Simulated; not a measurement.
## Run report: GeSe, geometry relaxation (part 1 of 2)

- system: GeSe (Fm-3m, 2 atoms in the cell)
- method: DFT PBE, scalar-relativistic, plane waves, PAW, no spin polarisation

The structure comes from a database or a generator, so it may or may not be a known phase. Figures and captions count atoms from 1; the log counts them from 0 in places.

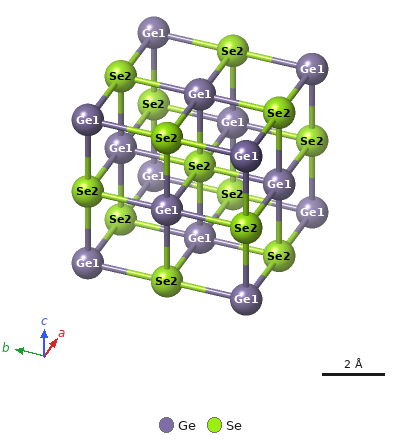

Fig. 1: The structure as given in the input (ball-and-stick view of the cell 4 times as large as that of the calculation, set on its symmetry axes, seen at an oblique angle; atoms are numbered from 1 in the order of the input). Near neighbours in the crystal (not all of them lie inside the picture): Ge has 6 Se at 2.81 Å; Se has 6 Ge at 2.81 Å.

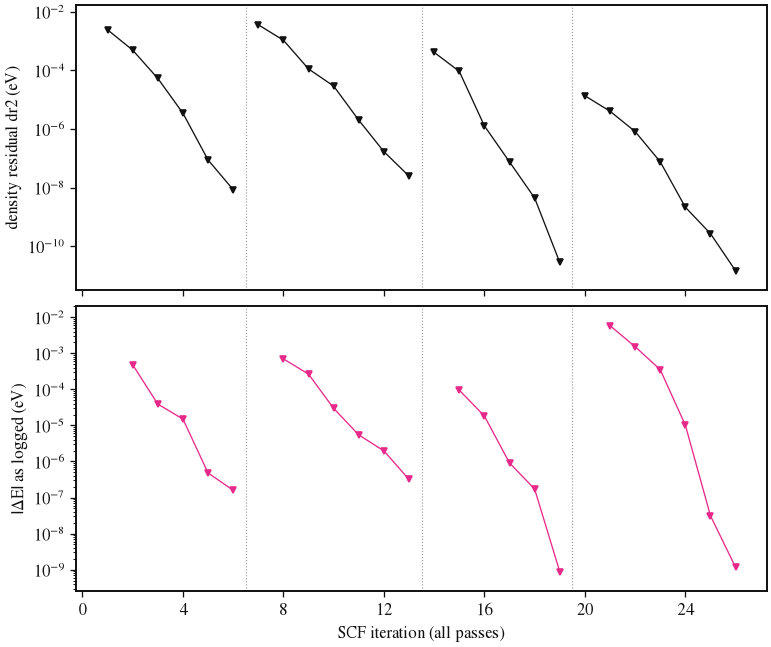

Fig. 2: Convergence of the self-consistent field: density residual dr2 and size of the energy change against the SCF iteration. The dotted lines part the SCF passes of the relaxation: geometry steps, rejected trials and re-solves on a re-selected basis. The passes take 6, 7, 6 and 7 iterations.

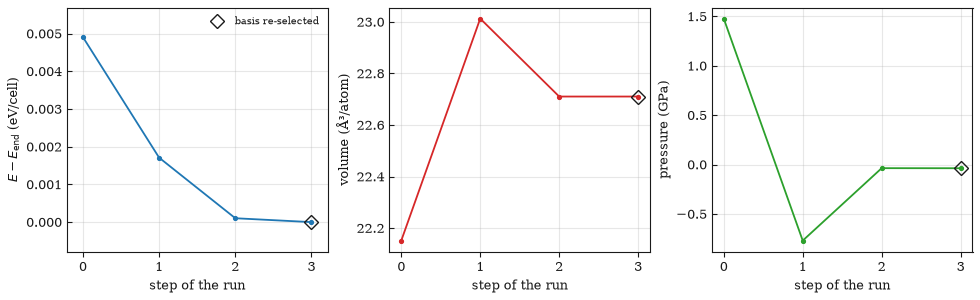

Fig. 3: Progress of the relaxation, step by step (the first geometry is step 0 here and step 1 in the log).

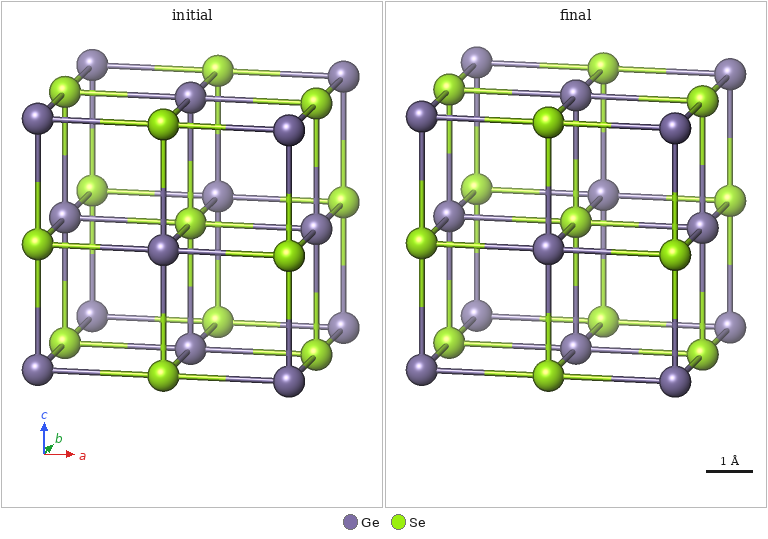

Fig. 4: Before (left) and after (right) the relaxation, at one scale (ball-and-stick view of the cell 4 times as large as that of the calculation, set on its symmetry axes, seen slightly off an axis). After 2 geometry steps the energy has fallen by 4.8 meV per cell of the calculation. All forces vanish by symmetry, so only the cell relaxes. Pressure: 1.48 GPa at the start and −0.04 GPa at the end. No atom moves by more than 0.005 Å relative to the cell. The drawn cell changes as follows: a = b = c 5.617 → 5.664 Å (+0.8 %); the volume changes by +2.5 %. Among the contacts that change: Ge1–Se2 2.808 → 2.832 Å. The space group stays Fm-3m (No. 225). A last SCF at the same geometry on a re-selected plane-wave basis shifts the energy by −0.1 meV per cell of the calculation. (Atoms are counted from 1 in the order of the input.)

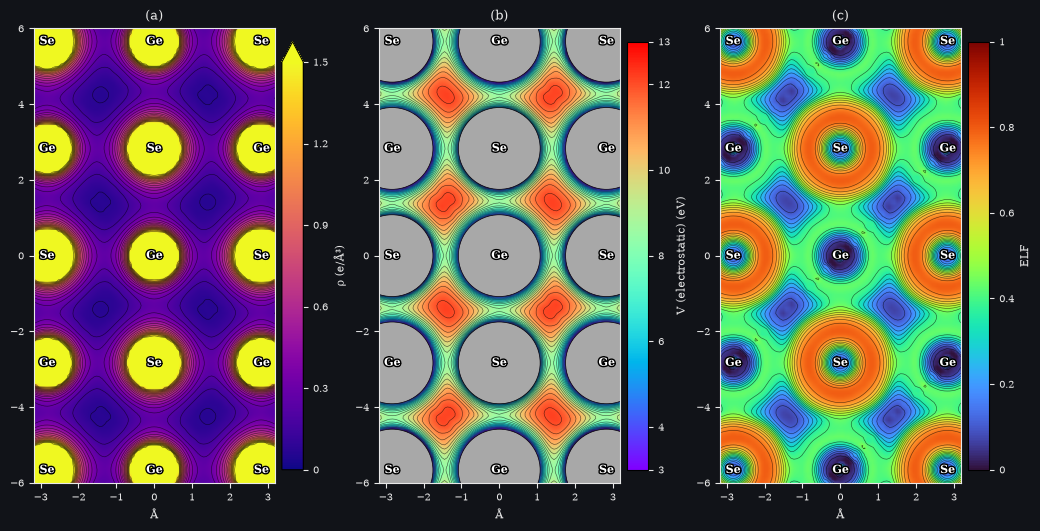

Fig. 5: (a) valence electron density; (b) electrostatic potential energy of an electron; (c) electron localisation function on the (001) plane of the conventional cell. Grey discs, where drawn, cover atomic cores. Ge–Se (2.83 Å): the density is about 0.27 e/Å³ at the midpoint; the ELF peaks at about 0.80 in the valence shell of Se, 0.8 Å from its nucleus, and drops to about 0.40 between the two atoms. Away from the nuclei the density in this plane falls to 0.06 e/Å³ at its lowest. The strong features right at Ge lie inside the PAW spheres (semicore, d or f shells) and say nothing about bonding. Outside the cores the potential energy rises away from the atoms and is highest about 2.0 Å from the nearest atoms; outside the discs it spans about 9 eV, and its zero is arbitrary. The fields are those of the smooth PAW valence density.

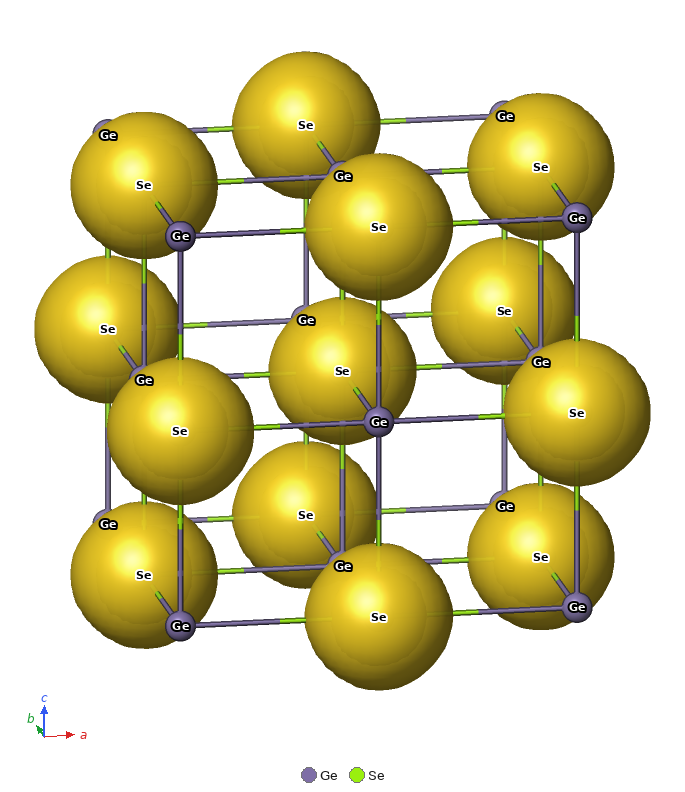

Fig. 6: Isosurface of the ELF at 0.75 (yellow), seen slightly off an axis. Core shells and regions of very low density are left out. Sticks mark near contacts. The outline is the cell set on symmetry axes. Values along some short contacts: Ge–Se (2.83 Å): the ELF peaks at about 0.80 in the valence shell of Se, 0.8 Å from its nucleus, and drops to about 0.40 between the two atoms.

These pictures come from the run below.

Input file
```yaml
crystal:
  lattice:
    - [0.0, 2.80845356, 2.80845356]
    - [2.80845356, 0.0, 2.80845356]
    - [2.80845356, 2.80845356, 0.0]
  atoms:
    - { symbol: Ge, position: [0.0, 0.0, 0.0] }
    - { symbol: Se, position: [0.5, 0.5, 0.5] }
basis:
  ecutwfc: 420
kpoints:
  mp_grid: { grid: [12, 12, 12] }
hamiltonian:
  xc: pbe
scf:
  occupations: { method: gaussian, width: 0.01 }
output:
  forces: true
  stress: true
  eigenvalues: true
  write_density: true
  write_potential: true
  elf: true
  volumetric_format: npy
relax:
  adjacent_minimum: "off"
  f_tol: 0.01
  max_steps: 80
  cell: { stress_tol: 0.05 }
```

Launch command:
```bash
dft run input.yaml --threads 1 --pin off --max-ram 2560MiB --backend cpu --events-out ev --progress --plain --runs-dir out
```

The program's output
```
Engine: dft, x86_64-unknown-linux-gnu
Pseudopotentials: kind: paw
Pseudopotential: Ge, paw, valence charge 14, recommended cutoff 420 eV (normal), Ge.paw
Pseudopotential: Se, paw, valence charge 16, recommended cutoff 420 eV (normal), Se.paw
Functional definition: PBE
  parameter kappa = 0.804
  parameter beta = 0.06672455060314922
  exchange = pbe_x(kappa = kappa, mu = beta*pi^2/3)
  correlation = pbe_c(beta = beta)
Crystal: 2 atoms, lattice volume = 44.303 Å³
Basis set: ecut = 420 eV, 893 PW (Γ), exchange–correlation on 54×54×54 points (8 copies of the dense FFT grid, shifted against one another)
Bands: 19, of which v1, the nominal top of the filled ones, is band 15 counted from 1 (14 counted from 0)
Symmetry: 48 space group operations
Space group: Fm-3m (ITA 225), of the structure as read, at distance tolerance 3.5e-5 Å
k-points: 72 of 1728
Non-local potential: Ge, projectors of the file, l = 0: 2, l = 1: 2, l = 2: 3, l = 3: 1
Non-local potential: Se, projectors of the file, l = 0: 2, l = 1: 2, l = 2: 3, l = 3: 1
PAW form: soft (Blöchl's): semilocal exchange-correlation on the pseudo side does not see the compensation charge
PAW one-centre angular grid: Ge, 590 points (default); XC on 64 Gauss nodes
PAW one-centre angular grid: Se, 590 points (default); XC on 64 Gauss nodes
Initial density: superposition of atomic densities (neutral atoms: chi_scale 0, normalization atom), corrected by the library's trained network
Initial wavefunctions: pseudopotential atomic-orbital guess
Functional: x = pbe(κ = 0.804, μ = 0.2195149727645171), c = pbe(β = 0.06672455060314922)
SCF iter   1: F=—  HF=-9764.486318 eV  |F-HF|=—  |Δ(HF+E_count)|=         —  Δρ=1.88e-3  dr2=2.40e-3  ethr=1.77e-3  ⟨swp⟩=6.1  Hψ=6080  notcnv=0
preconditioner: auto → none  [insulator: Δε(μ)=0.129 eV  Ē_g=10.137 eV  σ=0.010 eV  W_gap=1.00  n_scr=14 (ndim 8)  ℏωp=17.6 eV  f_vac=0.007  D(μ)=0.00/eV (n_scr^D=0)  ε∞_Penn≈4.0]
SCF iter   2: F=—  HF=-9764.485837 eV  |F-HF|=—  |Δ(HF+E_count)|=   4.81e-4  Δρ=9.18e-4  dr2=4.85e-4  ethr=8.01e-6  ⟨swp⟩=2.2  Hψ=3013  notcnv=0
SCF iter   3: F=—  HF=-9764.485798 eV  |F-HF|=—  |Δ(HF+E_count)|=   3.90e-5  Δρ=3.29e-4  dr2=5.28e-5  ethr=1.62e-6  ⟨swp⟩=2.0  Hψ=2376  notcnv=0
SCF iter   4: F=—  HF=-9764.485784 eV  |F-HF|=—  |Δ(HF+E_count)|=   1.50e-5  Δρ=9.00e-5  dr2=3.42e-6  ethr=1.76e-7  ⟨swp⟩=2.0  Hψ=2090  notcnv=0
iter 5 did not close the SCF: its close was put off for the readings that it lacked (scf_convergence_deferred on its scf_iter line)
SCF iter   5: F=-9764.485783 eV  HF=-9764.485783 eV  |F-HF|=1.27e-7  |Δ(HF+E_count)|=   4.80e-7  Δρ=2.10e-5  dr2=8.73e-8  ethr=1.14e-8  ⟨swp⟩=2.0  Hψ=2448  notcnv=0
SCF iter   6: F=-9764.485783 eV  HF=-9764.485783 eV  |F-HF|=2.13e-8  |Δ(HF+E_count)|=   1.59e-7  Δρ=6.19e-6  dr2=8.44e-9  ethr=2.91e-10  ⟨swp⟩=5.0  Hψ=7619  notcnv=0
SCF 1 converged in 6 iterations: F = -9764.485783 eV  dr2 = 8.44e-9
  greatest PAW one-centre occupation: 1.000 electrons in one spin orbital (limit 2), on the Se atom at site 1 (counted from 0), in its partial waves of l = 2
relax step   1: F+E_penalty+E_count = -9764.48578316 eV  Δ(F+E_penalty+E_count) = +0.000e0 eV  max|allowed force component| = 8.710e-31 eV/Å  Δτ_max = 0.0000 Å  P = +1.478 GPa  Ω = 44.303 Å³  (6 SCF iters, dr2 threshold 1.00e-7 eV, accepted)
Crystal: 2 atoms, lattice volume = 46.026 Å³
Initial density: handed on by an earlier stage of this run
Initial wavefunctions: those handed on with the density
iter 1 solved again at ethr=1.20e-5 eV; its pass at ethr=3.10e-3 eV (dr2=3.61e-3 eV) is discarded
```

Cost: the PBE cell relaxation behind this (2 atoms in its input) took 22 s of wall time on one thread of Intel Xeon at 2.7 GHz, with a peak memory of 0.41 GiB. The host was shared with other jobs. The program was a development build.
